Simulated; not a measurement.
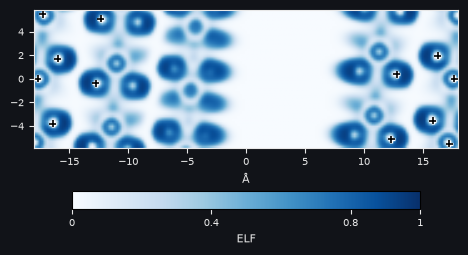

The ELF on a plane through atoms (crosses mark nuclei in the plane).

Theory: Kohn-Sham DFT of a periodic cell, PBE, built-in PAW.

Candidates:
A. LuN, a = 4.77 Å, b = 4.77 Å, c = 4.77 Å, α = 90.00°, β = 90.00°, γ = 90.00°. Space group Fm-3m.
B. WS₂, a = 3.18 Å, b = 3.18 Å, c = 35.18 Å, α = 90.00°, β = 90.00°, γ = 120.00°. Space group P-3m1; a structure from a database of computed crystals, not necessarily the ambient phase.

Which candidate gave the map?

Candidate B: WS₂ on the (111) plane of the conventional cell, which holds W and S. W–S (2.41 Å): the ELF peaks at about 0.85 in the valence shell of S, 0.8 Å from its nucleus, and is about 0.50 at the midpoint.

Timing: of two timed runs behind this (inputs of 2 to 12 atoms), the shorter needed 1.4 s of wall time and the longer 22 s, on 2 to 4 threads of Arm Neoverse V1. The hosts were shared, and the program was a development build.
